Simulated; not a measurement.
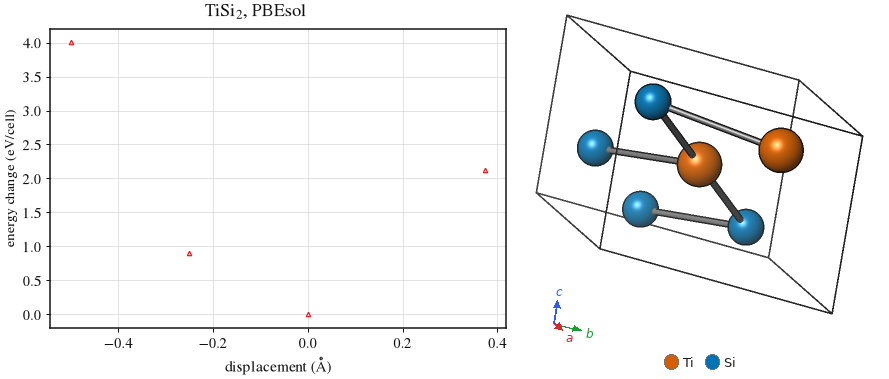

The picture above shows the energy change against displacement for TiSi₂, space group Fddd (No. 70). The cell is drawn beside the plot.

Structure:
```yaml
crystal:
  lattice:
    - [0.00000, 4.09106, 4.24805]
    - [2.38088, 0.00000, 4.24805]
    - [2.38088, 4.09106, 0.00000]
  atoms:
    - { symbol: Ti, position: [0.75000, 0.75000, 0.75000] }
    - { symbol: Ti, position: [0.50000, 0.50000, 0.50000] }
    - { symbol: Si, position: [0.08617, 0.41383, 0.08617] }
    - { symbol: Si, position: [0.41383, 0.08617, 0.41383] }
    - { symbol: Si, position: [0.16383, 0.83617, 0.16383] }
    - { symbol: Si, position: [0.83617, 0.16383, 0.83617] }
```

Method: all atoms of one element of a crystal moved along a line, all else fixed, by plane-wave density functional theory with PAW datasets, free energies less that of the undisturbed cell; scalar-relativistic. Level: PBEsol, no spin polarisation.

| setting | value |
| --- | --- |
| wave cutoff | 420 eV |
| k mesh | 14×14×14 |
| occupations | Gaussian |
| smearing width | 0.15 eV |
| k shift | (0, 0, 0) (mesh steps) |
| start | relaxed |
| moved element | Ti |
| direction | (0, 0, 1) (Cartesian unit vector) |

Is the given structure stable along this path?

Answer. Yes: the energy rises on both sides of the starting structure, which is therefore a minimum along this path.

The computed values:

```tsv
displacement (Å)	energy change (eV/cell)
-0.500	4.00
-0.250	0.91
0.000	0.00
0.375	2.13
```

Timing: 4 of the runs behind this (PBEsol single point; inputs of 6 atoms) took 17 to 82 s of wall time each, on 1 to 2 threads of Arm Neoverse V2 or Intel Xeon 6975P-C (Granite Rapids). Launch command of the longest: `dft run input.yaml --threads 1 --pin off --max-ram 2560MiB --backend cpu --events-out ev --progress --plain --runs-dir out`. The hosts were shared with other jobs. The program was a development build.
